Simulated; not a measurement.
Consider Ta₂O₅.

Input file:

```
crystal:
  lattice:
    - [6.39265, -2.42685, 0.0]
    - [6.39265, 2.42685, 0.0]
    - [-1.36195, 0.0, 5.35719]
  atoms:
    - { symbol: Ta, position: [0.8925, 0.3865, 0.7623] }
    - { symbol: Ta, position: [0.6135, 0.1075, 0.7377] }
    - { symbol: Ta, position: [0.1075, 0.6135, 0.2377] }
    - { symbol: Ta, position: [0.3865, 0.8925, 0.2623] }
    - { symbol: O, position: [0.898, 0.102, 0.75] }
    - { symbol: O, position: [0.102, 0.898, 0.25] }
    - { symbol: O, position: [0.338, 0.44, 0.49] }
    - { symbol: O, position: [0.56, 0.662, 0.01] }
    - { symbol: O, position: [0.662, 0.56, 0.51] }
    - { symbol: O, position: [0.44, 0.338, 0.99] }
    - { symbol: O, position: [0.868, 0.73, 0.855] }
    - { symbol: O, position: [0.27, 0.132, 0.645] }
    - { symbol: O, position: [0.132, 0.27, 0.145] }
    - { symbol: O, position: [0.73, 0.868, 0.355] }
kpoints:
  mp_grid: { grid: [5, 5, 4] }
scf:
  occupations: { method: fermi_dirac, width: 0.02 }
hamiltonian:
  xc: pbe
  pseudopotentials: { kind: paw, frozen_core: stored }
output:
  forces: true
  stress: true
  populations: true
  efg: { quadrupole_moments_barn: { Ta: 3.17, O: -0.02558 } }
  write_density: true
  write_potential: true
  elf: true
  volumetric_format: npy
relax:
  f_tol: 0.02
  max_steps: 60
```

Command:

```sh
dft run input.yaml --threads 1 --pin off --max-ram 3072MiB --backend cpu --events-out ev --progress --plain --runs-dir out
```

Below, planes, directions and counts refer to the conventional cell (a = 12.79 Å, b = 4.85 Å, c = 5.53 Å, α = 90.00°, β = 104.26°, γ = 90.00°).

The fields are those of the relaxed geometry.

Space group C2/c; computed pressure about 5 GPa in this cell.

These are results of DFT, PBE, plane-wave PAW, default files, scalar-relativistic, frozen cores, not measurements.

Predict the valence pseudo-density and electron localisation function between the atoms.

Answer. Ta–O (1.92 Å): ρ is about 1.1 e/Å³ halfway; the ELF peaks at about 0.80 in the valence shell of O, 0.6 Å from its nucleus, and drops to about 0.25 between the two atoms; no shared electron pair shows on this line.

Does the calculation make it a metal, or give it a gap?

Answer. It is gapped, with a Kohn–Sham gap of 3.3 eV at the computed k-points, an upper bound to the gap of this method.

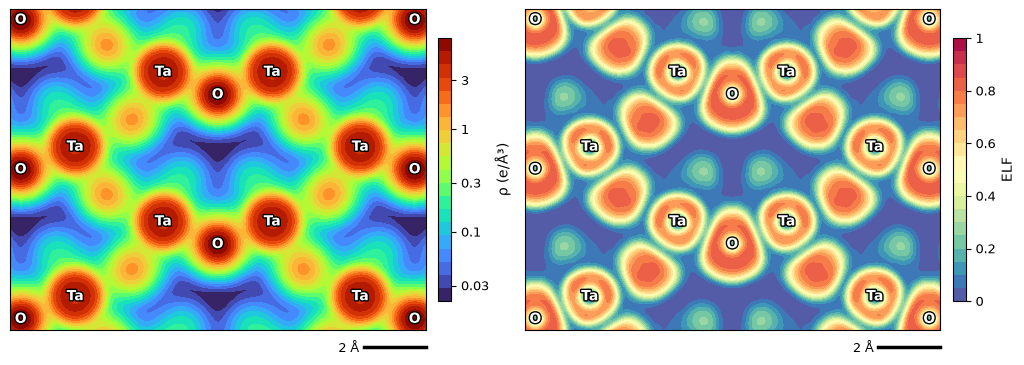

Computed valence pseudo-density and electron localisation function on the (001) plane of the conventional cell, in this order. Atoms just off the plane (O, 0.7 Å away) can leave unmarked features too.

In a PAW calculation such maps are meaningful between the atoms, not at the nuclei.

Time and hardware: the run behind this (14 atoms in its input) needed 41 s on one thread of AMD EPYC 9R45 (Zen 5), with a peak memory of 0.7 GiB. The host was shared, and the program was a development build.
